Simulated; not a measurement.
## Run report: Ru, geometry relaxation

The run: geometry relaxation of Ru (8 atoms in the cell). Method and program: DFT PBE, scalar-relativistic, plane waves, PAW, no spin polarisation.

The structure derives from a Materials Project entry. It belongs to a series of runs on one base structure; here: 0 of 8 Ru sites taken by Ti, cell and atoms relaxed. Figures and captions count atoms from 1; the log counts them from 0 in places.

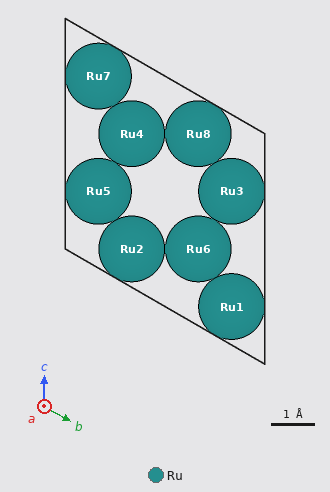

*The starting structure (spheres-only view of the cell of the calculation, along the a axis; atoms are numbered from 1 in the order of the input).*

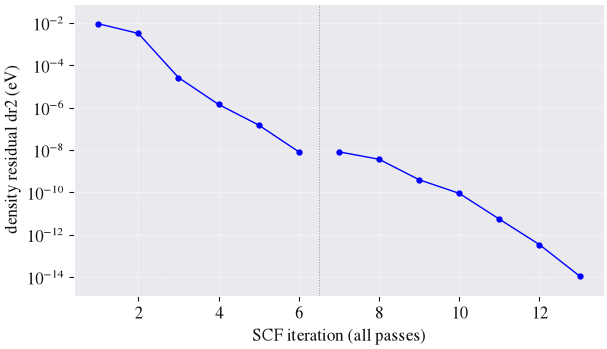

*Convergence of the self-consistent field: density residual dr2 against the SCF iteration. The dotted lines part the SCF passes of the relaxation: geometry steps, rejected trials and re-solves on a re-selected basis.*

The passes take 6 and 7 iterations.

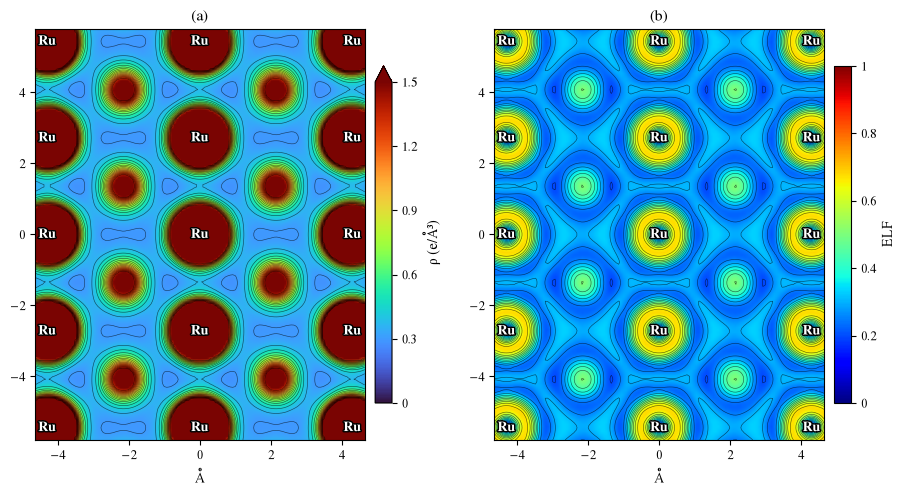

*(a) valence pseudo-density; (b) ELF on the (010) plane of the calculation cell.*

The section cuts through Ru sites. Ru–Ru (2.72 Å): ρ at the midpoint is about 0.38 e/Å³; the ELF is about 0.30 at the midpoint; no shared electron pair. Away from the nuclei the density in this plane falls to 0.28 e/Å³ at its lowest. The strong features right at Ru lie inside the PAW spheres (semicore, d or f shells) and say nothing about bonding. The plotted fields are those of the smooth pseudo-waves, so they aren't physical inside the PAW spheres.

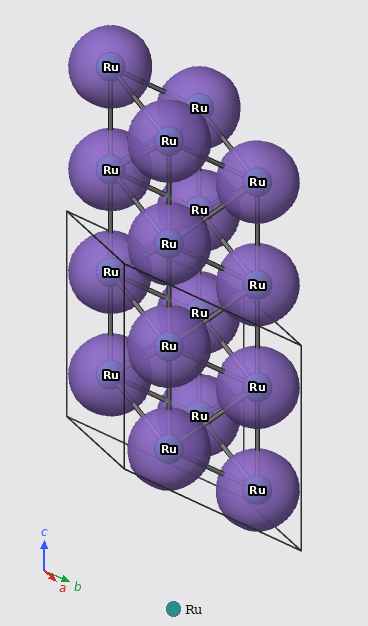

*Isosurface of the valence pseudo-density at 0.6 e/Å³ (purple), seen slightly off an axis. Sticks mark near contacts. The outline is the calculation cell.*

At this value the density breaks into separate islands; it holds about 80 % of the electrons treated as valence (semicore included). It is pinched off along the Ru–Ru (2.66 Å) and Ru–Ru (2.72 Å) contacts. On the grid the lowest density along these lines, outside the cores, is 0.42 e/Å³ (Ru–Ru, 2.66 Å) and 0.38 e/Å³ (Ru–Ru, 2.72 Å).

These pictures come from the run below.

## Input
```yaml
crystal:
  lattice:
    - [0.0, 0.0, -4.2967707651]
    - [5.4399934811, -1.0e-10, 0.0]
    - [-2.7199967406, -4.711172551, 0.0]
  atoms:
    - { symbol: Ru, position: [0.75, 0.8333333333, 0.1666666667] }
    - { symbol: Ru, position: [0.75, 0.3333333333, 0.1666666667] }
    - { symbol: Ru, position: [0.75, 0.8333333333, 0.6666666667] }
    - { symbol: Ru, position: [0.75, 0.3333333333, 0.6666666667] }
    - { symbol: Ru, position: [0.25, 0.1666666667, 0.3333333333] }
    - { symbol: Ru, position: [0.25, 0.6666666667, 0.3333333333] }
    - { symbol: Ru, position: [0.25, 0.1666666667, 0.8333333333] }
    - { symbol: Ru, position: [0.25, 0.6666666667, 0.8333333333] }
basis:
  ecutwfc: 420
kpoints:
  mp_grid: { grid: [8, 6, 6] }
hamiltonian:
  xc: pbe
scf:
  occupations: { method: gaussian, width: 0.1 }
output:
  forces: true
  stress: true
  eigenvalues: true
  write_density: true
  write_potential: true
  elf: true
  volumetric_format: npy
relax:
  adjacent_minimum: "off"
  f_tol: 0.015
  max_steps: 60
  cell: { stress_tol: 0.15 }
```

Launch command:
```bash
dft run input.yaml --threads 1 --pin off --max-ram 2560MiB --backend cpu --events-out ev --progress --plain --runs-dir out
```

## The program's output
```
Engine: dft, x86_64-unknown-linux-gnu
Pseudopotentials: kind: paw
Pseudopotential: Ru, paw, valence charge 16, recommended cutoff 420 eV (normal), Ru.paw
Functional definition: PBE
  parameter kappa = 0.804
  parameter beta = 0.06672455060314922
  exchange = pbe_x(kappa = kappa, mu = beta*pi^2/3)
  correlation = pbe_c(beta = beta)
Crystal: 8 atoms, lattice volume = 110.121 Å³
Basis set: ecut = 420 eV, 2133 PW (Γ), exchange–correlation on 60×80×80 points (8 copies of the dense FFT grid, shifted against one another)
Bands: 77, of which v1, the nominal top of the filled ones, is band 64 counted from 1 (63 counted from 0)
Symmetry: 96 space group operations
Space group: P63/mmc (ITA 194), of the structure as read, at distance tolerance 4.8e-5 Å
k-points: 35 of 288
Non-local potential: Ru, projectors of the file, l = 0: 3, l = 1: 2, l = 2: 2, l = 3: 1
PAW form: soft (Blöchl's): semilocal exchange-correlation on the pseudo side does not see the compensation charge
PAW one-centre angular grid: Ru, 590 points (default); XC on 64 Gauss nodes
Initial density: superposition of atomic densities (neutral atoms: chi_scale 0, normalization atom), corrected by the library's trained network
Initial wavefunctions: pseudopotential atomic-orbital guess
Functional: x = pbe(κ = 0.804, μ = 0.2195149727645171), c = pbe(β = 0.06672455060314922)
SCF iter   1: F=—  HF=-47029.550012 eV  |F-HF|=—  |Δ(HF+E_count)|=         —  Δρ=6.46e-3  dr2=9.28e-3  ethr=1.77e-3  ⟨swp⟩=5.2  Hψ=8497  notcnv=0
preconditioner: auto → Kerker (q_TF=auto, 2.798 Å⁻¹)  [metal: Δε(μ)=0.010 eV  Ē_g=4.832 eV  σ=0.100 eV  W_gap=0.05  n_scr=44 (ndim 8)  ℏωp=28.3 eV  f_vac=0.000  D(μ)=6.78/eV (n_scr^D=70)]
SCF iter   2: F=—  HF=-47029.561245 eV  |F-HF|=—  |Δ(HF+E_count)|=   1.12e-2  Δρ=3.76e-3  dr2=3.24e-3  ethr=7.25e-6  ⟨swp⟩=2.1  Hψ=4758  notcnv=0
SCF iter   3: F=—  HF=-47029.565634 eV  |F-HF|=—  |Δ(HF+E_count)|=   4.39e-3  Δρ=2.54e-4  dr2=2.67e-5  ethr=2.53e-6  ⟨swp⟩=2.0  Hψ=3577  notcnv=0
SCF iter   4: F=—  HF=-47029.565484 eV  |F-HF|=—  |Δ(HF+E_count)|=   1.50e-4  Δρ=5.29e-5  dr2=1.43e-6  ethr=2.09e-8  ⟨swp⟩=2.0  Hψ=4771  notcnv=0
SCF iter   5: F=—  HF=-47029.565484 eV  |F-HF|=—  |Δ(HF+E_count)|=   1.99e-7  Δρ=1.46e-5  dr2=1.52e-7  ethr=1.12e-9  ⟨swp⟩=2.3  Hψ=3616  notcnv=0
SCF iter   6: F=-47029.565484 eV  HF=-47029.565484 eV  |F-HF|=3.29e-9  |Δ(HF+E_count)|=   1.49e-8  Δρ=2.95e-6  dr2=8.27e-9  ethr=7.81e-11  ⟨swp⟩=10.3  Hψ=15856  notcnv=0
SCF 1 converged in 6 iterations: F = -47029.565484 eV  dr2 = 8.27e-9
  greatest PAW one-centre occupation: 0.998 electrons in one spin orbital (limit 2), on the Ru atom at site 7 (counted from 0), in its partial waves of l = 0
relax step   1: F+E_penalty+E_count = -47029.56548390 eV  Δ(F+E_penalty+E_count) = +0.000e0 eV  max|allowed force component| = 3.831e-18 eV/Å  Δτ_max = 0.0000 Å  P = -0.066 GPa  Ω = 110.121 Å³  (6 SCF iters, dr2 threshold 1.00e-7 eV, accepted)
Initial density: handed on by an earlier stage of this run
Initial wavefunctions: pseudopotential atomic-orbital guess (no wavefunctions were taken with the density)
iter 1 solved again at ethr=3.76e-8 eV; its pass at ethr=3.10e-3 eV (dr2=4.81e-5 eV) is discarded
SCF iter   1: F=—  HF=-47029.565622 eV  |F-HF|=—  |Δ(HF+E_count)|=         —  Δρ=2.88e-6  dr2=8.22e-9  ethr=3.76e-8  ⟨swp⟩=3.0  Hψ=16200  notcnv=0
preconditioner: auto → Kerker (q_TF=auto, 2.798 Å⁻¹)  [metal: Δε(μ)=0.004 eV  Ē_g=4.832 eV  σ=0.100 eV  W_gap=0.02  n_scr=44 (ndim 8)  ℏωp=28.3 eV  f_vac=0.000  D(μ)=6.81/eV (n_scr^D=70)]
SCF iter   2: F=—  HF=-47029.565484 eV  |F-HF|=—  |Δ(HF+E_count)|=   1.38e-4  Δρ=1.93e-6  dr2=3.69e-9  ethr=6.42e-12  ⟨swp⟩=3.0  Hψ=5654  notcnv=0
iter 3 did not close the SCF: its close was put off for the readings that it lacked (scf_convergence_deferred on its scf_iter line)
SCF iter   3: F=-47029.565484 eV  HF=-47029.565484 eV  |F-HF|=1.96e-10  |Δ(HF+E_count)|=  9.39e-10  Δρ=8.34e-7  dr2=3.96e-10  ethr=2.89e-12  ⟨swp⟩=2.1  Hψ=3869  notcnv=0
iter 4 did not close the SCF: its close was put off for the readings that it lacked (scf_convergence_deferred on its scf_iter line)
SCF iter   4: F=-47029.565484 eV  HF=-47029.565484 eV  |F-HF|=2.91e-11  |Δ(HF+E_count)|=  5.09e-11  Δρ=4.00e-7  dr2=9.00e-11  ethr=1.00e-12  ⟨swp⟩=1.0  Hψ=2695  notcnv=0
iter 5 did not close the SCF: its close was put off for the readings that it lacked (scf_convergence_deferred on its scf_iter line)
SCF iter   5: F=-47029.565484 eV  HF=-47029.565484 eV  |F-HF|=2.18e-11  |Δ(HF+E_count)|=  7.28e-12  Δρ=9.48e-8  dr2=5.46e-12  ethr=1.00e-12  ⟨swp⟩=1.0  Hψ=2695  notcnv=0
iter 6 did not close the SCF: its close was put off for the readings that it lacked (scf_convergence_deferred on its scf_iter line)
SCF iter   6: F=-47029.565484 eV  HF=-47029.565484 eV  |F-HF|=1.46e-11  |Δ(HF+E_count)|=  7.28e-12  Δρ=2.98e-8  dr2=3.41e-13  ethr=1.00e-12  ⟨swp⟩=1.0  Hψ=2695  notcnv=0
SCF iter   7: F=-47029.565484 eV  HF=-47029.565484 eV  |F-HF|=0.00e0  |Δ(HF+E_count)|=    0.00e0  Δρ=6.44e-9  dr2=1.12e-14  ethr=1.00e-12  ⟨swp⟩=3.0  Hψ=8796  notcnv=0
SCF 2 converged in 7 iterations: F = -47029.565484 eV  dr2 = 1.12e-14
relax step   2: F+E_penalty+E_count = -47029.56548390 eV  Δ(F+E_penalty+E_count) = -1.193e-9 eV  max|allowed force component| = 2.421e-18 eV/Å  Δτ_max = 0.0000 Å  P = -0.066 GPa  Ω = 110.121 Å³  stress off target by 1.27e-1 GPa  SCF on the basis re-selected at this cell (its energy is not comparable with the rows above)  (7 SCF iters)
basis re-selected at this cell: Δ(F+E_penalty+E_count) = -1.193e-9 eV, ΔP = +0.000 GPa vs the last step (what re-selecting the basis moved, of the pressure what is left beyond the Pulay correction that the steps carried, after the strain that the cell walked since its last selection, with what the two solves' SCF thresholds leave and, on support functions, any second-order correction that the steps lacked; it is no measure of the basis error at this ecutwfc). This SCF's stress stands 1.27e-1 GPa from its target on what of the cell is left free (relax.cell.stress_tol is 1.50e-1 GPa) and its largest allowed force component is 2.42e-18 eV/Å (relax.f_tol is 1.50e-2 eV/Å): within both
SCF converged after 7 iterations
Free energy (F): -47029.565484 eV
Harris-Foulkes:  -47029.565484 eV  (|F-HF|=0.00e0)
Internal energy: -47029.531448 eV  (E = F + TS)
E sigma→0 (E₀):  -47029.548466 eV
Entropy (-TS):   -0.034036 eV (-4.254 meV/atom)
Fermi energy:    23.157353 eV
--- Per-component energies (eV) ---
  E_band       = -469.993773
  E_kinetic    = 4110.579494
  E_local      = -10176.321018  (includes V_loc(G=0)·N_el)
  E_nonlocal   = 2743.083801
  E_hartree    = 3269.115721
  E_xc         = -1524.039682
  E_vxc        = -1913.364207  (∫ρ·V_xc dr)
  E_paw        = -27685.118204  (= ΣΔE_a)
  E_vpaw       = -1772.201774  (= ΣTr[D̂ρ^β])
  E_aug_tail   = -0.001511  (compensation charges beyond the density's cutoff)
  E_ewald      = -17766.830048
  E_smearing   = -0.034036  (= −TS)
  E_closure    = -0.000000  (closes the sum)
  Σ components = -47029.565484   (vs F -47029.565484, Δ=0.00e0)
--- Forces (eV/Å), atoms counted from 1 ---
  atom   1  Ru     0.00000000     0.00000000     0.00000000
  atom   2  Ru     0.00000000    -0.00000000     0.00000000
  atom   3  Ru     0.00000000     0.00000000     0.00000000
  atom   4  Ru     0.00000000    -0.00000000     0.00000000
  atom   5  Ru    -0.00000000     0.00000000     0.00000000
  atom   6  Ru     0.00000000     0.00000000    -0.00000000
  atom   7  Ru    -0.00000000    -0.00000000     0.00000000
  atom   8  Ru     0.00000000     0.00000000    -0.00000000
  max |Σ_I F_I| component: 6.65e-18 eV/Å
--- Stress (GPa, compression-positive) ---
       -0.035559       0.000000      -0.000000
        0.000000      -0.035559      -0.000000
        0.000000       0.000000      -0.126837
  P = ⅓ Tr σ = -0.0660 GPa (-0.660 kbar)
--- Band table (eV; the first three rows and the last of 35) ---
  k-point 0: bands = ["-49.9813", "-49.8168", "-49.8168", "-49.8168", "-49.7863", "-49.7529", "-49.7529", "-49.7529", "-20.4435", "-20.2653", "-20.2653", "-20.2653", "-20.0815", "-20.0815", "-20.0815", "-19.9815", "-19.9815", "-19.9815", "-19.7762", "-19.7762", "-19.7762", "-19.6248", "-19.6248", "-19.6248", "-19.5555", "-19.5555", "-19.5037", "-19.5037", "-19.5037", "-19.3907", "-19.3907", "-19.3434", "15.2248", "17.0310", "17.0948", "17.0948", "17.0948", "17.7310", "17.7310", "17.7310", "17.8422", "17.8422", "17.8422", "20.1620", "20.1620", "20.1620", "20.5795", "20.5795", "20.7727", "21.1009", "21.1009", "21.1009", "21.2497", "21.2497", "21.3515", "21.3515", "21.3515", "21.6429", "21.6429", "21.6429", "21.7531", "21.7531", "24.2881", "24.2881", "24.4260", "24.5071", "24.5071", "24.5071", "24.9182", "24.9182", "24.9182", "25.0081", "25.0081", "25.0081", "27.1153", "27.1153", "27.1153"]
  k-point 1: bands = ["-49.9718", "-49.8315", "-49.8170", "-49.8170", "-49.7826", "-49.7528", "-49.7528", "-49.7516", "-20.4209", "-20.2399", "-20.2399", "-20.2179", "-20.0592", "-20.0592", "-20.0379", "-20.0329", "-19.9824", "-19.9824", "-19.7973", "-19.7973", "-19.7623", "-19.6238", "-19.6238", "-19.6030", "-19.5855", "-19.5716", "-19.5335", "-19.5335", "-19.4955", "-19.4401", "-19.3972", "-19.3541", "15.4761", "17.2041", "17.2207", "17.3095", "17.3095", "17.7774", "17.7774", "17.8541", "17.9236", "18.0019", "18.0019", "20.1445", "20.1445", "20.1796", "20.2433", "20.7837", "20.9763", "20.9763", "20.9777", "21.0690", "21.0690", "21.0871", "21.1647", "21.1763", "21.4372", "21.4881", "21.4900", "21.6017", "21.6216", "21.6216", "22.8132", "24.1694", "24.3813", "24.4580", "24.4580", "24.5548", "24.6027", "24.6027", "24.9189", "24.9189", "24.9850", "25.5639", "26.2624", "26.8539", "26.8539"]
  k-point 2: bands = ["-49.9453", "-49.8660", "-49.8173", "-49.8173", "-49.7731", "-49.7535", "-49.7526", "-49.7526", "-20.3560", "-20.1734", "-20.1734", "-20.1417", "-20.0882", "-20.0234", "-20.0234", "-19.9842", "-19.9842", "-19.9171", "-19.8319", "-19.8319", "-19.7329", "-19.7239", "-19.6219", "-19.6219", "-19.6143", "-19.6079", "-19.6079", "-19.5725", "-19.5099", "-19.4734", "-19.4162", "-19.3861", "16.1647", "17.4294", "17.6619", "17.8039", "17.8784", "17.8784", "17.9035", "17.9035", "18.3772", "18.3772", "18.4903", "19.6914", "20.0809", "20.0809", "20.0894", "20.0894", "20.1751", "20.4773", "20.5341", "20.8778", "21.0307", "21.0307", "21.0892", "21.2422", "21.3487", "21.3729", "21.5724", "21.5724", "21.6857", "21.9753", "22.0251", "23.3038", "23.6648", "23.6648", "23.7214", "23.7890", "24.5781", "24.5781", "24.5815", "24.7401", "24.7401", "24.9104", "26.8025", "26.8025", "28.3255"]
  k-point 34: bands = ["-49.8224", "-49.8224", "-49.8224", "-49.8224", "-49.8224", "-49.8224", "-49.7723", "-49.7723", "-20.2151", "-20.2151", "-20.1054", "-20.1054", "-20.1054", "-20.1054", "-20.1054", "-20.1054", "-19.9633", "-19.9633", "-19.6700", "-19.6700", "-19.6700", "-19.6700", "-19.6700", "-19.6700", "-19.5583", "-19.5583", "-19.5583", "-19.5583", "-19.5583", "-19.5583", "-19.5345", "-19.5345", "18.1346", "18.1346", "18.1346", "18.1346", "18.1346", "18.1346", "18.5224", "18.5224", "19.0928", "19.0928", "19.5793", "19.5793", "19.5793", "19.5793", "19.5793", "19.5793", "20.0777", "20.0777", "20.0777", "20.0777", "20.0777", "20.0777", "20.4556", "20.4556", "21.7355", "21.7355", "21.7355", "21.7355", "21.7355", "21.7355", "21.9679", "21.9679", "24.1746", "24.1746", "24.1746", "24.1746", "24.1746", "24.1746", "24.3276", "24.3276", "25.2094", "25.2094", "25.2094", "25.2094", "25.2094"]
--- Relaxed structure (1 steps of the walk, 1 accepted, 1 SCFs on fresh bases) ---
  F+E_penalty+E_count = -47029.56548390 eV   max|allowed force component| = 2.421e-18 eV/Å   (the final SCF, on the basis selected at the relaxed cell)
  cell:  # Å, volume = 110.1209 Å³
    - [0.0, 0.0, -4.2967707651]
    - [5.439993481097494, -7.886755738178546e-11, 0.0]
    - [-2.7199967406170478, -4.711172551012737, 0.0]
  atoms:
    - { symbol: Ru, position: [0.75, 0.8333333333333333, 0.16666666666666666] }
    - { symbol: Ru, position: [0.75, 0.33333333333333337, 0.16666666666666666] }
    - { symbol: Ru, position: [0.75, 0.8333333333333334, 0.6666666666666665] }
    - { symbol: Ru, position: [0.75, 0.3333333333333334, 0.6666666666666666] }
    - { symbol: Ru, position: [0.25, 0.16666666666666669, 0.33333333333333337] }
    - { symbol: Ru, position: [0.25, 0.6666666666666665, 0.33333333333333337] }
    - { symbol: Ru, position: [0.25, 0.16666666666666669, 0.8333333333333333] }
    - { symbol: Ru, position: [0.25, 0.6666666666666665, 0.8333333333333334] }
```

## Trajectory as extended XYZ (Å, eV, eV/Å), 2 frames, from step=1 to step=2
```
8
Lattice="0.0000 0.0000 -4.2968 5.4400 0.0000 0.0000 -2.7200 -4.7112 0.0000" Properties=species:S:1:pos:R:3:forces:R:3 step=1 energy=-47029.56548 pressure_GPa=-0.07
Ru    4.0800   -0.7852   -3.2226    0.0000   0.0000   0.0000
Ru    1.3600   -0.7852   -3.2226    0.0000   0.0000   0.0000
Ru    2.7200   -3.1408   -3.2226    0.0000   0.0000   0.0000
Ru    0.0000   -3.1408   -3.2226    0.0000   0.0000   0.0000
Ru    0.0000   -1.5704   -1.0742    0.0000   0.0000   0.0000
Ru    2.7200   -1.5704   -1.0742    0.0000   0.0000   0.0000
Ru   -1.3600   -3.9260   -1.0742    0.0000   0.0000   0.0000
Ru    1.3600   -3.9260   -1.0742    0.0000   0.0000   0.0000
8
Lattice="0.0000 0.0000 -4.2968 5.4400 0.0000 0.0000 -2.7200 -4.7112 0.0000" Properties=species:S:1:pos:R:3:forces:R:3 step=2 energy=-47029.56548 pressure_GPa=-0.07
Ru    4.0800   -0.7852   -3.2226    0.0000   0.0000   0.0000
Ru    1.3600   -0.7852   -3.2226    0.0000   0.0000   0.0000
Ru    2.7200   -3.1408   -3.2226    0.0000   0.0000   0.0000
Ru    0.0000   -3.1408   -3.2226    0.0000   0.0000   0.0000
Ru    0.0000   -1.5704   -1.0742    0.0000   0.0000   0.0000
Ru    2.7200   -1.5704   -1.0742    0.0000   0.0000   0.0000
Ru   -1.3600   -3.9260   -1.0742    0.0000   0.0000   0.0000
Ru    1.3600   -3.9260   -1.0742    0.0000   0.0000   0.0000
```

## Summary

| quantity | value |
| --- | --- |
| outcome | converged |
| space group (tolerance 0.01 Å) | P6₃/mmc (194) |
| electrons treated | 128 |
| free energy | −47029.5655 eV |
| Fermi energy | 23.157 eV |
| gap on the k-point mesh | none (metallic) |
| pressure | −0.07 GPa |
| final volume | 110.12 Å³ |
| largest force (length of the vector) at the end | under 0.001 eV/Å |
| final cell | a = 4.297 Å, b = 5.440 Å, c = 5.440 Å, α = 120.00°, β = 90.00°, γ = 90.00° |
| hardware | 1 thread of Intel Xeon @ 2.50GHz (Skylake/Cascade Lake), 192 GiB of memory available, shared host |
| wall time | 47 s |
| peak memory | 0.58 GiB |
